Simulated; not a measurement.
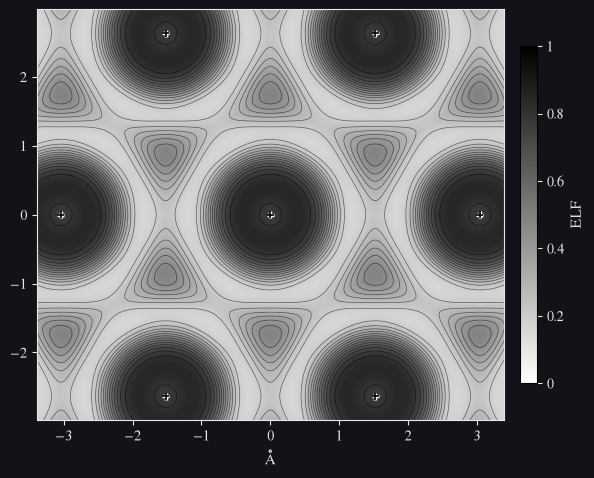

The ELF on a plane through atoms (crosses mark nuclei in the plane).

The calculation used DFT LDA, scalar-relativistic, plane waves, PAW.

Candidates:
A. Hf, a = 4.30 Å, b = 4.30 Å, c = 4.30 Å, α = 90.00°, β = 90.00°, γ = 90.00°. Space group Fm-3m; computed pressure about 5 GPa in this cell.
B. ZnAg, a = 3.08 Å, b = 3.08 Å, c = 3.08 Å, α = 90.00°, β = 90.00°, γ = 90.00°. Space group P4mm; changed on purpose from its base cell (mode 4 frozen in at -0.110 Å, equal normal strain along x and y +0.0000); not relaxed (largest force 0.8 eV/Å); computed without spin polarisation.

Question: Which system is this?

Answer: Candidate A: Hf on the (111) plane of the conventional cell, which holds Hf. Hf–Hf (3.04 Å): the ELF is about 0.25 at the midpoint (no localised pair shows between them).

Cost: of two timed runs behind this (LDA single point), the shorter needed 5.1 s of wall time and the longer 29 s, on one thread of Arm Neoverse V1 or Arm Neoverse V2. The hosts were shared, and the program was a development build.
